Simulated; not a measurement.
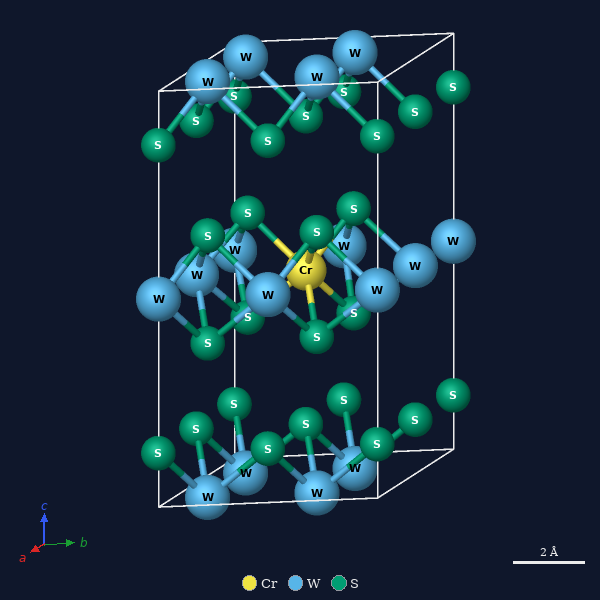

The crystal in a ball-and-stick representation, seen slightly off an axis. Atoms at the boundary of the supercell (the box) are drawn once for each face, edge or corner they touch. The host is WS2, in a cell of 24 sites, and the cell is neutral.

Question: Name the defect and give its surroundings.

Answer: Chromium on a tungsten site (a substitutional impurity). It is bonded to six S in a trigonal prismatic arrangement at about 2.3 Å. Not all metal-metal contacts are counted.

Results below were computed with DFT PBE+D3(BJ), scalar-relativistic, plane waves, PAW; the settings were plane waves up to 420 eV, a 3×3×2 k-point grid, Gaussian smearing of 0.01 eV, collinear spins.

Question: Does the defect carry a magnetic moment?

Answer: No net moment.

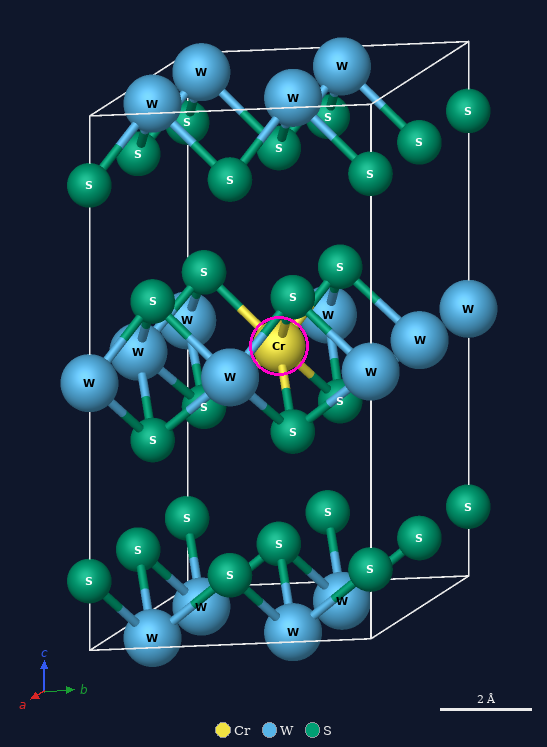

The same cell with a ring at the defect's site.

The atoms were relaxed in the host's cell with DFT PBE+D3(BJ), scalar-relativistic, plane waves, PAW.

The PBE+D3(BJ) relaxation behind this (24 atoms in its input) took 1.8 min on 4 threads of AMD EPYC 7R43 (Zen 3), with a peak memory of 1.5 GiB. Command: `dft run input.yaml --threads 4 --pin off --max-ram 10240MiB --backend cpu --events-out ev --progress --plain --runs-dir out`. The machine was shared, and the program was a development build.
